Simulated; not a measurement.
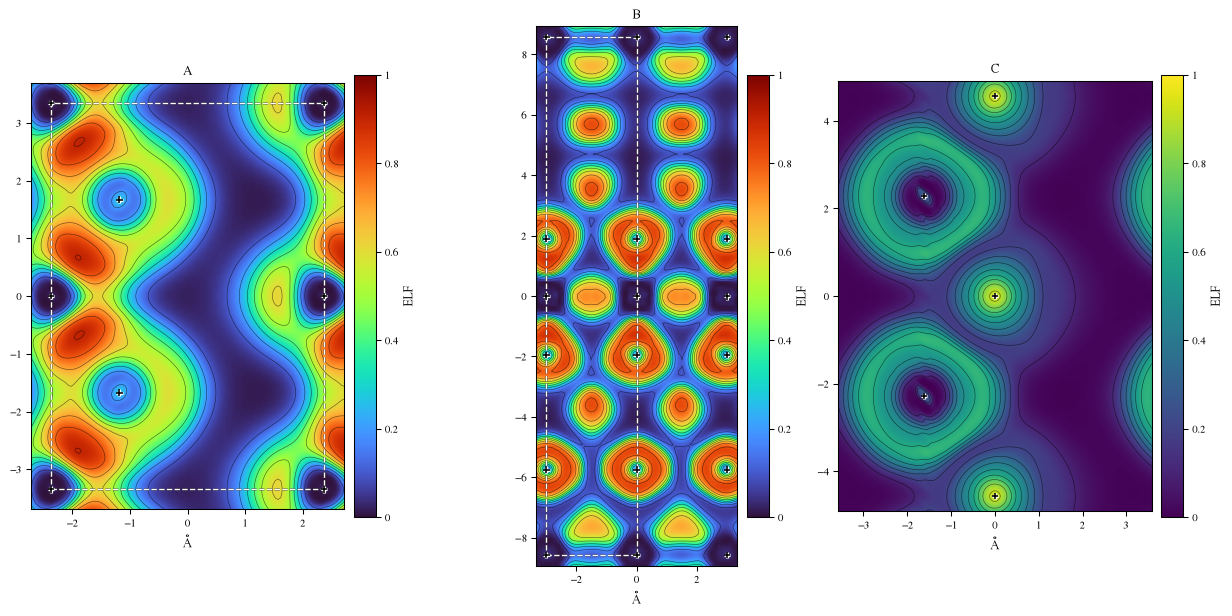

The electron localisation function of 3 systems, each on a plane through atoms (crosses mark nuclei in the plane).

The calculation used DFT LDA, scalar-relativistic, plane waves, PAW.

System 1: CdTe, the (011) plane of the conventional cell. Space group F-43m.

```
Cd Te
1.0
     6.45785    0.00000    0.00000
     0.00000    0.00000   -6.45785
     0.00000    6.45785    0.00000
Cd Te
4 4
Direct
  0.50000 0.50000 0.00000
  0.00000 0.50000 0.50000
  0.00000 0.00000 0.00000
  0.50000 0.00000 0.50000
  0.75000 0.75000 0.25000
  0.25000 0.75000 0.75000
  0.25000 0.25000 0.25000
  0.75000 0.25000 0.75000
```

System 2: Al2O3, the (100) plane of the conventional cell. Space group R3m; a cell that goes back to a database of computed crystals (as listed there, or changed since), not necessarily the ambient phase.

```
CELL_PARAMETERS angstrom
2.98821 0.00000 0.00000
-1.49411 2.58787 0.00000
0.00000 0.00000 17.15392
ATOMIC_POSITIONS crystal
Al 0.66667 0.33333 0.14035
Al 0.33333 0.66667 0.47369
Al 0.00000 0.00000 0.80702
Al 0.00000 0.00000 0.30666
Al 0.66667 0.33333 0.63999
Al 0.33333 0.66667 0.97333
O 0.66667 0.33333 0.30519
O 0.33333 0.66667 0.63853
O 0.00000 0.00000 0.97186
O 0.33333 0.66667 0.08456
O 0.00000 0.00000 0.41789
O 0.66667 0.33333 0.75122
O 0.00000 0.00000 0.19357
O 0.66667 0.33333 0.52690
O 0.33333 0.66667 0.86023
```

System 3: BAs, the (110) plane of the conventional cell. Space group F-43m.

```
B As
1.0
     4.73185    0.00000    0.00000
     0.00000    0.00000   -4.73185
     0.00000    4.73185    0.00000
B As
4 4
Direct
  0.50000 0.50000 0.00000
  0.00000 0.50000 0.50000
  0.00000 0.00000 0.00000
  0.50000 0.00000 0.50000
  0.25000 0.75000 0.25000
  0.75000 0.75000 0.75000
  0.75000 0.25000 0.25000
  0.25000 0.25000 0.75000
```

> Which map belongs to which system?

Panel A is system 3, BAs: the plane holds B and As. B–As (2.05 Å): the ELF peaks at about 0.90 between the atoms (a shared electron pair). Panel B is system 2, Al2O3: the plane holds Al and O. Al–O (1.91 Å): the ELF peaks at about 0.90 in the valence shell of O, 0.7 Å from its nucleus, and is about 0.80 at the midpoint. Panel C is system 1, CdTe: the plane holds Cd and Te. Cd–Te (2.80 Å): the ELF is about 0.50 at the midpoint and 0.20 at its lowest between the atoms.

Wall-clock times: LDA single point (5 atoms), 21 s on 2 threads; LDA cell relaxation (2 runs, 2 atoms), 22 to 57 s each on one thread. They ran on Intel Xeon at 2.5 GHz (Skylake/Cascade Lake). Launch command of the longest: `dft run input.yaml --threads 1 --pin off --max-ram 3072MiB --backend cpu --events-out ev --progress --plain --runs-dir out`. Each time covers all that its run computed. The hosts were shared, and the program was a development build.
